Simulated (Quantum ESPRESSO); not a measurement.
## Energy of Ge along an even scaling of the cell

System: Ge (Cmcm, 2 atoms in the cell).
Method: Kohn-Sham DFT of a periodic cell, LDA, GBRV 1.5 LDA, no spin polarisation (Quantum ESPRESSO 7.5).

The 7 runs differ only in the geometry, by an even scaling of the cell at fixed fractional positions. The structure derives from a Materials Project entry.

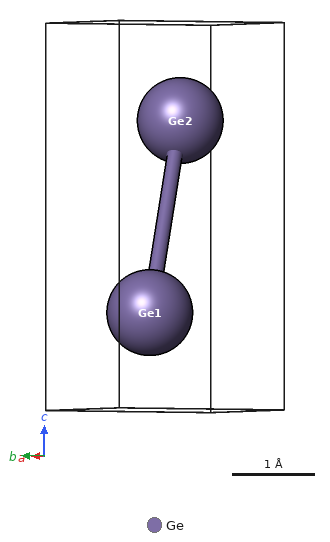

Figure 1. The structure of run 4 (ball-and-stick view of the cell of the calculation, seen at an oblique angle; atoms are numbered from 1 in the order of the input). An atom can appear more than once, as a periodic image.

### Input of run 4
```
&CONTROL
  calculation = 'scf'
  prefix = 'pwscf'
  outdir = './tmp'
  pseudo_dir = './pseudo'
  tstress = .true.
  disk_io = 'nowf'
/
&SYSTEM
  ibrav = 0
  nat = 2
  ntyp = 1
  ecutwfc = 45
  ecutrho = 360
  nbnd = 21
  occupations = 'smearing'
  smearing = 'fd'
  degauss = 0.00367493
/
&ELECTRONS
  conv_thr = 4d-10
  electron_maxstep = 120
  mixing_beta = 0.5
/
ATOMIC_SPECIES
Ge    72.6300 ge_lda_v1.4.uspp.F.UPF
CELL_PARAMETERS angstrom
   1.4880529250   -2.5946896100    0.0000000000
   1.4880529250    2.5946896100    0.0000000000
   0.0000000000    0.0000000000    4.7275957900
ATOMIC_POSITIONS crystal
Ge     0.3334466300    0.6665533700    0.2500000000
Ge     0.6665533700    0.3334466300    0.7500000000
K_POINTS automatic
10 10 6 0 0 0
```

Command:
```bash
OMP_NUM_THREADS=1 mpirun -n 2 pw.x -nk 2 -in pw.in > pw.out
```

Lattice vectors (Å) and fractional positions of run 4:
```
   1.488053   -2.594690    0.000000
   1.488053    2.594690    0.000000
   0.000000    0.000000    4.727596
Ge  0.333447  0.666553  0.250000
Ge  0.666553  0.333447  0.750000
```

Run 2 differs from it as follows:
```diff
-   1.4880529250   -2.5946896100    0.0000000000
-   1.4880529250    2.5946896100    0.0000000000
-   0.0000000000    0.0000000000    4.7275957900
+   1.4679416364   -2.5596219381    0.0000000000
+   1.4679416364    2.5596219381    0.0000000000
+   0.0000000000    0.0000000000    4.6637015279
```

### Results, with one run withheld

```csv
run,volume per atom (Å³),"free energy per atom, from the lowest run given (meV)",pressure (GPa)
1,17.158,9.77,3.85
2,17.523,?,?
3,17.888,0.00,0.13
4,18.253,1.02,−1.45
5,18.618,5.49,−2.87
6,18.984,13.06,−4.15
7,19.349,23.38,−5.31
```

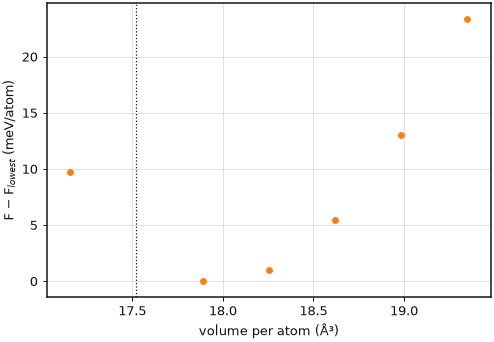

Figure 2. Free energy per atom of the runs given; the dotted line marks run 2.

What should run 2 give?

A cubic polynomial in V^(−2/3) (the Birch–Murnaghan form), fitted to the 6 runs given, misses them by at most 0.01 meV per atom. With x = V^(−2/3) − 0.14373 Å⁻², it reads F = 1.9129 − 1952.2 x + 4.7483e+05 x² + 3.2728e+05 x³ (meV per atom). At run 2 it gives 2.77 meV per atom, and the run itself gives 2.76. The slope of the fit gives a pressure −dF/dV of 2.11 GPa there, and the run prints 1.88 GPa. The two needn't agree exactly: the fit is approximate, and the printed stress carries an error of its own. The fit has its minimum at 17.966 Å³ per atom, where V d²F/dV² gives 80.3 GPa. Cell shape and fractional positions are held, so this is the stiffness under even scaling; the relaxed bulk modulus wasn't computed.

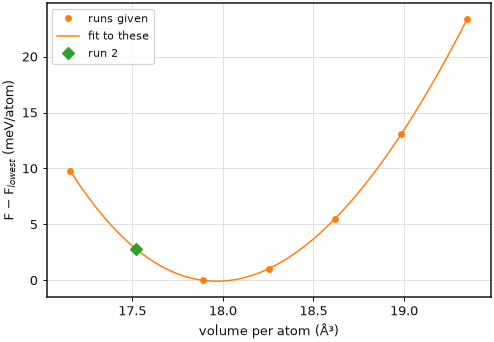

Figure 3. The fit and the withheld run.

### Some lines of the output (run 2)
```
[...]
     unit-cell volume          =     236.5059 (a.u.)^3
     number of k points=   124  Fermi-Dirac smearing, width (Ry)=  0.0037
     total energy              =    -426.12705071 Ry
     total energy              =    -426.12744113 Ry
     total energy              =    -426.12745696 Ry
     total energy              =    -426.12745964 Ry
     total energy              =    -426.12745974 Ry
     the Fermi energy is    11.6479 ev
!    total energy              =    -426.12745976 Ry
     The total energy is F=E-TS. E is the sum of the following terms:
     Computing stress (Cartesian axis) and pressure
          total   stress  (Ry/bohr**3)                   (kbar)     P=       18.77
```

Time and hardware: 7 timed runs behind this (LDA single point; inputs of 2 atoms) needed 9.8 to 11 s of wall time each (median 10 s), on 2 MPI ranks of Intel Xeon 6975P-C (Granite Rapids). The hosts were shared, so the times are rough.
